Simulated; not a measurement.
**Geometry relaxation, with input and output: Ti₃O₇ (part 4 of 4)**

Continued. System: Ti₃O₇ (slab, 10 atoms in the cell). Method: DFT PBEsol, scalar-relativistic, plane waves, PAW, spin-polarised; cutoff 420 eV, 9×6×1 k-mesh, Gaussian smearing of 0.05 eV, collinear spins. The structure derives from an entry of the Crystallography Open Database. The input holds or restrains some coordinates. It belongs to a series of runs on one base structure; here: O put at a bridge Ti-O site.

Geometry of the input (Å; fractional positions):
```
2.9390  0.0000  0.0000
0.0000  4.5912  0.0000
0.0000  0.0000  25.3870
O  0.5000  0.1956  0.3348
Ti 0.0000  0.0000  0.3702
O  0.5000  0.8044  0.4056
O  0.0000  0.3044  0.4252
Ti 0.5000  0.4890  0.4606
O  0.0000  0.7081  0.4950
O  0.5000  0.2315  0.5177
Ti 0.0000  -0.0249  0.5489
O  0.5000  0.8688  0.5877
O  0.7500  0.4220  0.5728
```

## Trajectory as extended XYZ, continued
```
10
Lattice="2.9390 0.0000 0.0000 0.0000 4.5912 0.0000 0.0000 0.0000 25.3870" Properties=species:S:1:pos:R:3:forces:R:3 step=10 energy=-11354.64067
O     1.4695    0.8979    8.5000    0.0283  -2.3077   1.0280
Ti    0.0000    0.0000    9.3979   -0.0479   4.0179  -0.5694
O     1.4695    3.6934   10.2957    0.0141  -0.9977  -0.1394
O     0.0000    1.3978   10.7956    0.0071  -0.7161  -0.3305
Ti    1.3477    2.3395   11.6871    0.0002   0.0036   0.0037
O    -0.0487    3.2159   12.5841   -0.0062  -0.0046   0.0011
O     1.5331    0.9639   13.1788   -0.0030   0.0180  -0.0086
Ti   -0.3549   -0.3736   14.2708    0.0110  -0.0239   0.0160
O     1.1069    3.7795   15.2035    0.0002   0.0024  -0.0031
O     2.1573    1.4619   14.3804   -0.0038   0.0082   0.0023
```

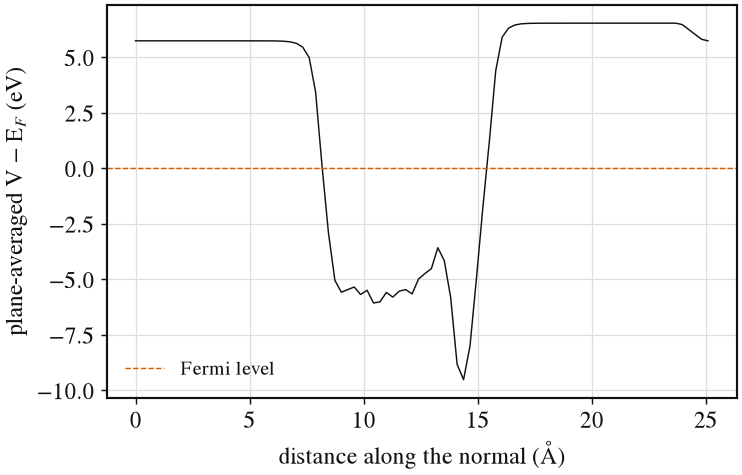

Plane average of the electrostatic potential energy of an electron across the cell, from the Fermi level. The vacuum level lies 6.53 eV above the Fermi level on the upper side and 5.74 eV on the lower.

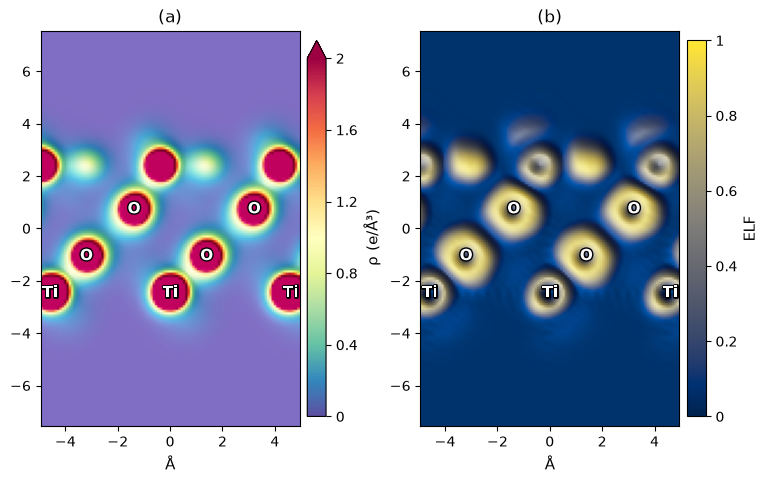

(a) valence electron density; (b) electron localisation function on the (100) plane of the calculation cell, a cut from vacuum to vacuum. The section cuts through Ti and O sites. Ti–O (1.98 Å): the density is about 0.68 e/Å³ at the midpoint; the ELF is about 0.25 at the midpoint. The density dies away to nearly zero in the vacuum. The strong features right at Ti lie inside the PAW spheres (semicore, d or f shells) and say nothing about bonding. In a PAW calculation such maps are meaningful between the atoms, not at the nuclei.

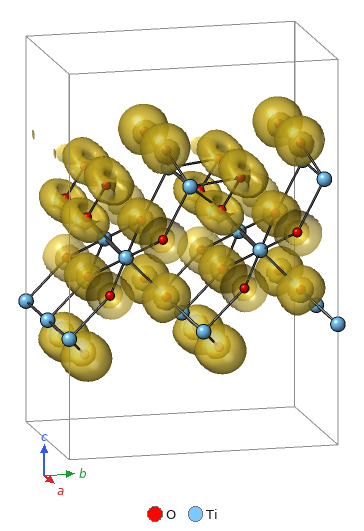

Isosurface of the electron localisation function at 0.75 (yellow), seen slightly off an axis. Only the valence region is drawn (cores and ρ < 0.01 e/Å³ removed). Sticks mark near contacts. Along the contacts the grid gives the following. O–O (1.44 Å): the ELF peaks at about 0.70 between the atoms. Ti–O (1.79 Å): the ELF is about 0.25 at the midpoint.

## Results in brief

- outcome: converged under the restraints of the input
- electrons treated: 78
- free energy: −11354.6407 eV
- vacuum level above the Fermi level, top face: 6.53 eV
- vacuum level above the Fermi level, bottom face: 5.74 eV
- Fermi energy: −1.293 eV
- gap on the k-point mesh: 1.16 eV
- net moment of the cell: 0.00 μB
- integrated absolute moment: 0.00 μB
- final volume: 342.56 Å³
- vacuum level above the Fermi level (upper face): 6.53 eV
- largest force (length of the vector) at the end, held atoms and coordinates included: 4.058 eV/Å
- hardware: 2 threads of AMD EPYC (Zen 5), 32 GiB of memory available, shared host
- wall time: 5.8 min (CPU time 11 min)
- peak memory: 1.1 GiB

## Notes

The program warns: starting moments were lost or changed; the exchange-correlation potential is rough where the density is thin.
